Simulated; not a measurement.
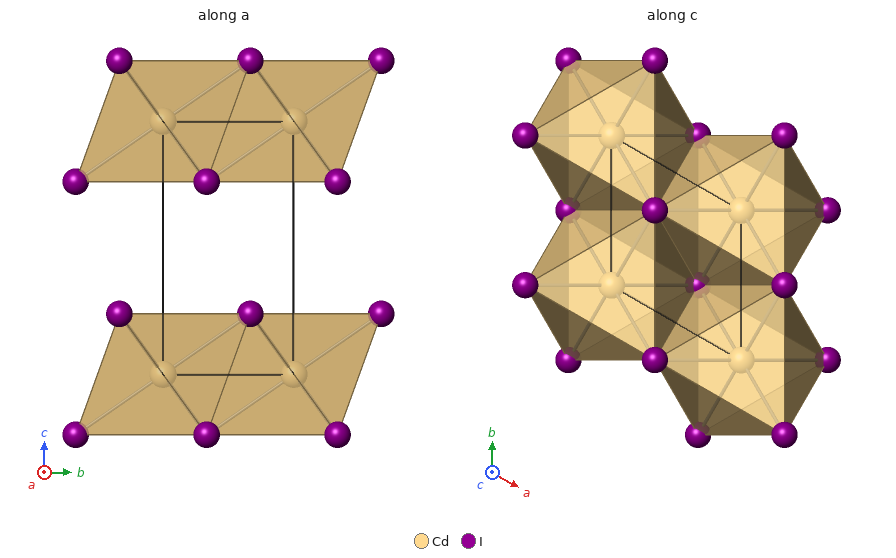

The crystal in a polyhedral representation, seen along the a axis and along the c axis. The conventional unit cell is drawn as a box. A few atoms beyond the faces are included.

CdI2, space group P-3m1 (No. 164), a = 4.29 Å, b = 4.29 Å, c = 7.18 Å, α = 90.00°, β = 90.00°, γ = 120.00°.

Electronic-structure method: DFT r2SCAN, scalar-relativistic, plane waves, PAW. Parameters: plane waves up to 500 eV, k-points on a 6×6×4 grid, Gaussian smearing of 0.05 eV, no spin polarisation.

What does the calculation say: metal or gapped?

A semiconductor at this level, with a gap of 2.85 eV, indirect; the smallest direct gap is 3.13 eV.

How far is the cell from zero pressure?

The computed pressure is 0.0 GPa, close to zero.

The structure was taken from a structure as deposited in the Crystallography Open Database. Earlier steps of the study, as a rule a relaxation of our own, may have changed the cell and positions, so they can lie some per cent off the listed ones. It was run through an electronic-structure code as a DFT input.

Run time: the r2SCAN single point behind this (3 atoms in its input) took 18 s (wall time) on 4 threads of Arm Neoverse V2, with a peak memory of 0.82 GiB. The host was shared, so the time is rough. The program was a development build.
